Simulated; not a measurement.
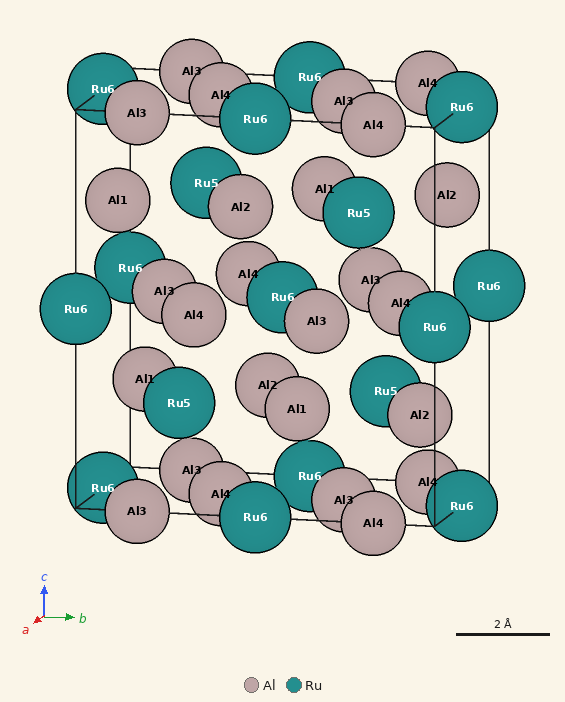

Fig. 1: The input geometry of the first run (spheres-only view of the cell 4 times as large as that of the calculation, set on its symmetry axes, seen slightly off an axis; atoms are numbered from 1 in the order of the input).

# Two runs on Al2Ru

System: Al2Ru (Fddd, 6 atoms in the cell).
Method of the first run: DFT, PBE, plane waves, PAW, no spin polarisation.

The structure derives from a Materials Project entry. Text and figures count atoms from 1; the logs count them from 0 in places.

The input, the first run:
```yaml
crystal:
  lattice:
    - [0.0, 4.0263163755, 4.417703367]
    - [2.3690654965, 0.0, 4.417703367]
    - [2.3690654965, 4.0263163755, 0.0]
  atoms:
    - { symbol: Al, position: [0.0790116663, 0.4209883337, 0.0790116663] }
    - { symbol: Al, position: [0.4209883337, 0.0790116663, 0.4209883337] }
    - { symbol: Al, position: [0.1709883337, 0.8290116663, 0.1709883337] }
    - { symbol: Al, position: [0.8290116663, 0.1709883337, 0.8290116663] }
    - { symbol: Ru, position: [0.75, 0.75, 0.75] }
    - { symbol: Ru, position: [0.5, 0.5, 0.5] }
basis:
  ecutwfc: 420
kpoints:
  mp_grid: { grid: [12, 12, 12] }
hamiltonian:
  xc: pbe
scf:
  occupations: { method: gaussian, width: 0.01 }
  mixing: { algorithm: anderson, beta: 0.9 }
output:
  forces: true
  eigenvalues: true
  stress: true
```

Command:
```bash
dft run input.yaml --threads 1 --pin off --max-ram 2560MiB --backend cpu --events-out ev --progress --plain --runs-dir out
```

Hardware: 1 thread of Intel Xeon (Sapphire Rapids), 32 GiB of memory available, shared host.

Output, shortened to warnings, some set-up lines, iterations and results (the first run):
```
Basis set: ecut = 420 eV, 1633 PW (Γ), exchange–correlation on 80×72×64 points (8 copies of the dense FFT grid, shifted against one another)
Symmetry: 8 space group operations
k-points: 280 of 1728
Initial density: superposition of atomic densities (neutral atoms: chi_scale 0, normalization atom), corrected by the library's trained network
[...]
SCF iter   1: F=—  HF=-13911.548011 eV  |F-HF|=—  |Δ(HF+E_count)|=         —  Δρ=3.73e-3  dr2=1.11e-2  ethr=1.77e-3  ⟨swp⟩=7.1  Hψ=37065  notcnv=0
SCF iter   2: F=—  HF=-13911.562404 eV  |F-HF|=—  |Δ(HF+E_count)|=   1.44e-2  Δρ=7.87e-3  dr2=9.46e-2  ethr=2.51e-5  ⟨swp⟩=3.0  Hψ=18429  notcnv=0  defer=411  κ⁻¹=1.0e0(r=1)
SCF iter   3: F=—  HF=-13911.548111 eV  |F-HF|=—  |Δ(HF+E_count)|=   1.43e-2  Δρ=1.72e-3  dr2=3.85e-3  ethr=2.51e-5  ⟨swp⟩=2.7  Hψ=14674  notcnv=0  defer=411  κ⁻¹=5.6e-2(r=2)
SCF iter   4: F=—  HF=-13911.547457 eV  |F-HF|=—  |Δ(HF+E_count)|=   6.54e-4  Δρ=1.68e-4  dr2=2.84e-5  ethr=8.75e-6  ⟨swp⟩=2.0  Hψ=11396  notcnv=0  defer=131  κ⁻¹=5.6e-3(r=3)
SCF iter   5: F=—  HF=-13911.547410 eV  |F-HF|=—  |Δ(HF+E_count)|=   4.70e-5  Δρ=3.09e-5  dr2=4.82e-7  ethr=6.45e-8  ⟨swp⟩=2.0  Hψ=13545  notcnv=0  defer=131  κ⁻¹=7.9e-5(r=4)
SCF iter   6: F=-13911.547410 eV  HF=-13911.547410 eV  |F-HF|=2.36e-9  |Δ(HF+E_count)|=   1.42e-7  Δρ=3.42e-6  dr2=5.72e-9  ethr=2.27e-10  ⟨swp⟩=6.2  Hψ=33037  notcnv=0
SCF 1 converged in 6 iterations: F = -13911.547410 eV  dr2 = 5.72e-9
SCF converged after 6 iterations
Stability not checked: this state was not tested for a lower state beside it, because the mixer in use, unlike msr1, does not test its closes by its own steps (another_mixer; see scf.mixing.algorithm and scf.lower_state_search)
Free energy (F): -13911.547410 eV
Harris-Foulkes:  -13911.547410 eV  (|F-HF|=2.36e-9)
Internal energy: -13911.547410 eV  (E = F + TS)
E sigma→0 (E₀):  -13911.547410 eV
Fermi energy:    13.839922 eV
--- Per-component energies (eV) ---
  E_band       = -300.785744
  E_kinetic    = 1130.734962
  E_local      = -4243.150178  (includes V_loc(G=0)·N_el)
  E_nonlocal   = 728.510072
  E_hartree    = 1571.734544
  E_xc         = -544.554285
  E_vxc        = -600.171546  (∫ρ·V_xc dr)
  E_paw        = -8792.774110  (= ΣΔE_a)
  E_vpaw       = -460.175006  (= ΣTr[D̂ρ^β])
  E_aug_tail   = -0.000373  (compensation charges beyond the density's cutoff)
  E_ewald      = -3762.048043
  E_smearing   = -0.000000  (= −TS)
  E_closure    = 0.000000  (closes the sum)
  Σ components = -13911.547410   (vs F -13911.547410, Δ=0.00e0)
--- Forces (eV/Å), atoms counted from 1 ---
  atom   1  Al     0.00000000     0.00330832     0.00000000
  atom   2  Al     0.00000000    -0.00330832     0.00000000
  atom   3  Al     0.00000000    -0.00330832     0.00000000
  atom   4  Al     0.00000000     0.00330832     0.00000000
  atom   5  Ru    -0.00000000     0.00000000     0.00000000
  atom   6  Ru     0.00000000     0.00000000     0.00000000
  max |Σ_I F_I| component: 0.00e0 eV/Å
--- Stress (GPa, compression-positive) ---
       -0.026178       0.000000       0.000000
        0.000000      -0.003378       0.000000
        0.000000       0.000000      -0.011318
  P = ⅓ Tr σ = -0.0136 GPa (-0.136 kbar)
```

The input of the second run differs as follows (lines with − go, lines with + come):
```diff
-  mp_grid: { grid: [12, 12, 12] }
+  mp_grid: { grid: [10, 10, 10] }
+  band_path: { path: [VBM, CBM], npoints: 2 }
-  mixing: { algorithm: anderson, beta: 0.9 }
+checkpoint:
+  read: start.run
+  write: ck
+  compress: false
+  write_wavefunctions: false
+  write_every: 100000
```

Predict how the results change.

The energy doesn't change within 0.01 meV per atom. The irreducible k-points go from 280 to 171.

Output, shortened to warnings, some set-up lines, iterations and results (the second run):
```
Basis set: ecut = 420 eV, 1633 PW (Γ), exchange–correlation on 80×72×64 points (8 copies of the dense FFT grid, shifted against one another)
Symmetry: 8 space group operations
k-points: 171 of 1000
Initial density: read from a saved state, or passed on in memory by an earlier SCF of this step, an earlier step, the calling program or the single point that the run made first
[...]
SCF iter   1: F=—  HF=-13911.547400 eV  |F-HF|=—  |Δ(HF+E_count)|=         —  Δρ=1.77e-7  dr2=6.25e-12  ethr=1.21e-7  ⟨swp⟩=3.0  Hψ=34926  notcnv=0
SCF iter   2: F=-13911.547400 eV  HF=-13911.547400 eV  |F-HF|=1.82e-12  |Δ(HF+E_count)|=   8.48e-9  Δρ=9.43e-8  dr2=2.68e-12  ethr=1.00e-12  ⟨swp⟩=3.0  Hψ=11289  notcnv=0
SCF iter   3: F=-13911.547400 eV  HF=-13911.547400 eV  |F-HF|=1.82e-12  |Δ(HF+E_count)|=  1.82e-12  Δρ=6.08e-8  dr2=8.45e-13  ethr=1.00e-12  ⟨swp⟩=1.0  Hψ=4788  notcnv=0
SCF iter   4: F=-13911.547400 eV  HF=-13911.547400 eV  |F-HF|=3.64e-12  |Δ(HF+E_count)|=    0.00e0  Δρ=4.04e-8  dr2=3.37e-13  ethr=1.00e-12  ⟨swp⟩=1.0  Hψ=4788  notcnv=0
SCF iter   5: F=-13911.547400 eV  HF=-13911.547400 eV  |F-HF|=1.82e-12  |Δ(HF+E_count)|=    0.00e0  Δρ=2.94e-8  dr2=1.73e-13  ethr=1.00e-12  ⟨swp⟩=1.0  Hψ=4788  notcnv=0
SCF iter   6: F=-13911.547400 eV  HF=-13911.547400 eV  |F-HF|=1.82e-12  |Δ(HF+E_count)|=  1.82e-12  Δρ=2.12e-8  dr2=8.94e-14  ethr=1.00e-12  ⟨swp⟩=1.0  Hψ=10260  notcnv=0
SCF 1 converged in 6 iterations: F = -13911.547400 eV  dr2 = 8.94e-14
NSCF: frozen V_eff on 46 k-points
NSCF: frozen V_eff on 46 k-points
NSCF: frozen V_eff on 46 k-points
NSCF: frozen V_eff on 46 k-points
NSCF: frozen V_eff on 46 k-points
NSCF: frozen V_eff on 4 k-points
NSCF: frozen V_eff on 9 k-points
NSCF: frozen V_eff on 9 k-points
NSCF: frozen V_eff on 10 k-points
NSCF: frozen V_eff on 5 k-points
NSCF: frozen V_eff on 9 k-points
NSCF: frozen V_eff on 6 k-points
NSCF: frozen V_eff on 1 k-points
NSCF: frozen V_eff on 5 k-points
NSCF: frozen V_eff on 3 k-points
SCF converged after 6 iterations
Free energy (F): -13911.547400 eV
Harris-Foulkes:  -13911.547400 eV  (|F-HF|=1.82e-12)
Internal energy: -13911.547400 eV  (E = F + TS)
E sigma→0 (E₀):  -13911.547400 eV
Fermi energy:    13.842685 eV
--- Per-component energies (eV) ---
  E_band       = -300.785147
  E_kinetic    = 1130.734571
  E_local      = -4243.147053  (includes V_loc(G=0)·N_el)
  E_nonlocal   = 728.508856
  E_hartree    = 1571.732580
  E_xc         = -544.554326
  E_vxc        = -600.171607  (∫ρ·V_xc dr)
  E_paw        = -8792.773611  (= ΣΔE_a)
  E_vpaw       = -460.174692  (= ΣTr[D̂ρ^β])
  E_aug_tail   = -0.000373  (compensation charges beyond the density's cutoff)
  E_ewald      = -3762.048043
  E_smearing   = -0.000000  (= −TS)
  E_closure    = -0.000000  (closes the sum)
  Σ components = -13911.547400   (vs F -13911.547400, Δ=0.00e0)
--- Forces (eV/Å), atoms counted from 1 ---
  atom   1  Al     0.00000000     0.00329926     0.00000000
  atom   2  Al     0.00000000    -0.00329926     0.00000000
  atom   3  Al     0.00000000    -0.00329926     0.00000000
  atom   4  Al     0.00000000     0.00329926     0.00000000
  atom   5  Ru    -0.00000000     0.00000000     0.00000000
  atom   6  Ru     0.00000000     0.00000000     0.00000000
  max |Σ_I F_I| component: 0.00e0 eV/Å
--- Stress (GPa, compression-positive) ---
       -0.026086       0.000000       0.000000
        0.000000      -0.003134       0.000000
        0.000000       0.000000      -0.011257
  P = ⅓ Tr σ = -0.0135 GPa (-0.135 kbar)
```

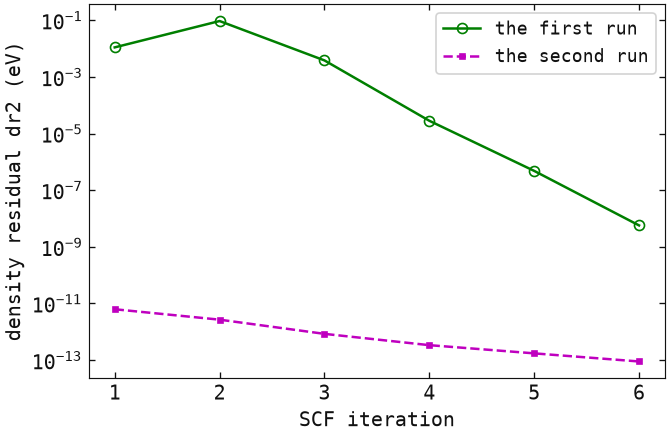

Fig. 2: Convergence of the two runs: density residual dr2 against the SCF iteration. The first run takes 6 iterations in all, and the second run takes 6.

The two runs side by side:

| quantity | the first run | the second run |
| --- | --- | --- |
| outcome | converged | converged |
| free energy per atom (eV) | −2318.5912 | −2318.5912 |
| gap on the mesh (eV) | 0.08 | 0.09 |
| pressure (GPa) | −0.01 | −0.01 |
| largest force (eV/Å) | 0.003 | 0.003 |
| irreducible k-points | 280 | 171 |
| plane waves at Γ | 1633 | 1633 |
| wall time (shared host) | 29 s | 34 s |
